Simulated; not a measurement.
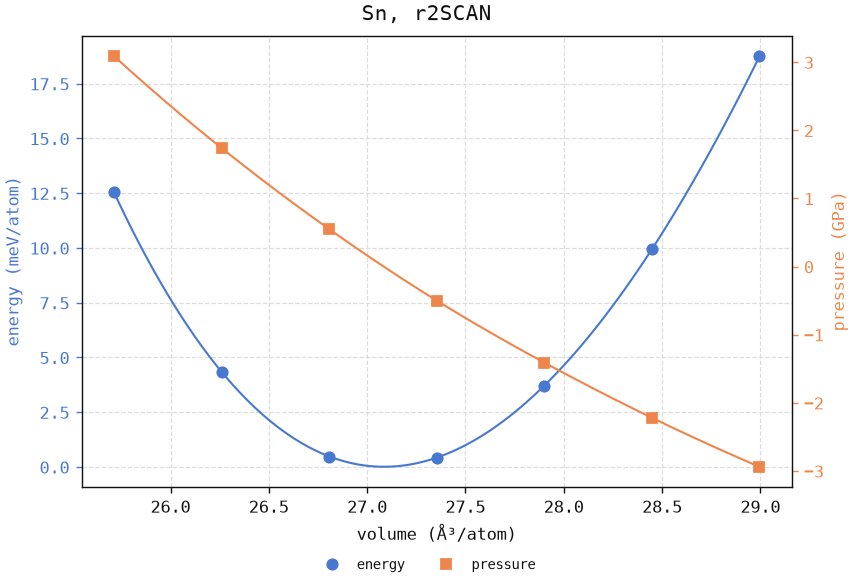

The plot gives the computed energy and pressure against volume for Sn, space group I4/mmm (No. 139).

Cell as given: a = 3.316 Å, b = 3.316 Å, c = 3.316 Å, α = 104.53°, β = 104.53°, γ = 119.88°; 1 atom.

Computed with an electronic-structure code: plane-wave DFT, no spin polarisation; energies at scaled volumes of the given cell, shape and fractions fixed, counted from the fit's minimum, third-order Birch-Murnaghan fit. Level: r2SCAN.

- k mesh: 10×10×10
- occupations: Fermi–Dirac
- smearing width: 0.05 eV
- potentials: built-in PAW
- wave cutoff: 500 eV
- density cutoff: 2000 eV

The numbers behind the figure:

| volume (Å³/atom) | energy (meV/atom) | pressure (GPa) |
| --- | --- | --- |
| 25.71 | 12.54 | 3.09 |
| 26.26 | 4.34 | 1.74 |
| 26.81 | 0.47 | 0.55 |
| 27.35 | 0.42 | −0.50 |
| 27.90 | 3.71 | −1.41 |
| 28.45 | 9.93 | −2.22 |
| 28.99 | 18.76 | −2.94 |

Note: the atomic fractions, and in a volume scan the shape, are frozen while scaling, which makes layered, chain and framework solids too stiff.

Timing: the r2SCAN equation of state behind this took 24 s on 2 threads of AMD EPYC 7R43 (Zen 3). The host was shared with other jobs. The program was a development build.
